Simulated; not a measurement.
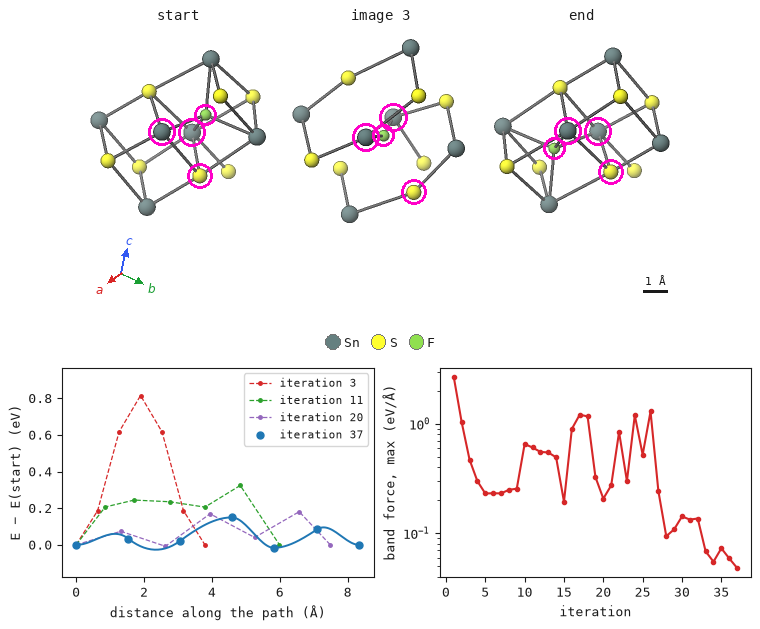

NEB run on a defect cell of composition Sn8S8F (cell charge −1) (17 atoms in the cell). Images are numbered from 0 (start) to 6 (end). The plot follows the band through its iterations. The picture is a ball-and-stick view of the atoms within 4.5 Å of the middle of the path, seen from a free direction. The atoms that move most are ringed. Bonds to atoms that aren't drawn are left out.

Computed with DFT PBE, scalar-relativistic, plane waves, PAW. Settings: plane-wave cutoff 420 eV; k-point mesh 3 × 3 × 2; Gaussian smearing 0.02 eV; 5 movable images; climbing image.

**Did the band converge, and can the barrier be trusted?**

The run is converged, with reservations. The band converged in 37 iterations. The largest component of the band force went from 2.7 to 0.048 eV/Å. The climbing image converged on the top of the path. Its curvatures weren't checked. The first iteration put the highest image at 3.050 eV. Relative to the start the highest point is image 3 at +0.150 eV and the end lies at 0.000 eV, but the profile dips to −0.017 eV at image 4 on the way, so the process runs in steps.

Limits of the set-up: the periodic images lie only 7.5 Å apart, so the values are limited by the cell's size; the cell is charged, on a uniform background, and energies carry no finite-size correction.

The PBE path search behind this (17 atoms in its input) took 44 min (wall time) on 4 threads of Intel Xeon Platinum 8259CL (Skylake/Cascade Lake), with a peak memory of 2.2 GiB. The command was `dft run input.yaml --threads 4 --pin off --max-ram 10240MiB --backend cpu --events-out ev --progress --plain --runs-dir out`. The host was shared with other jobs. The program was a development build.
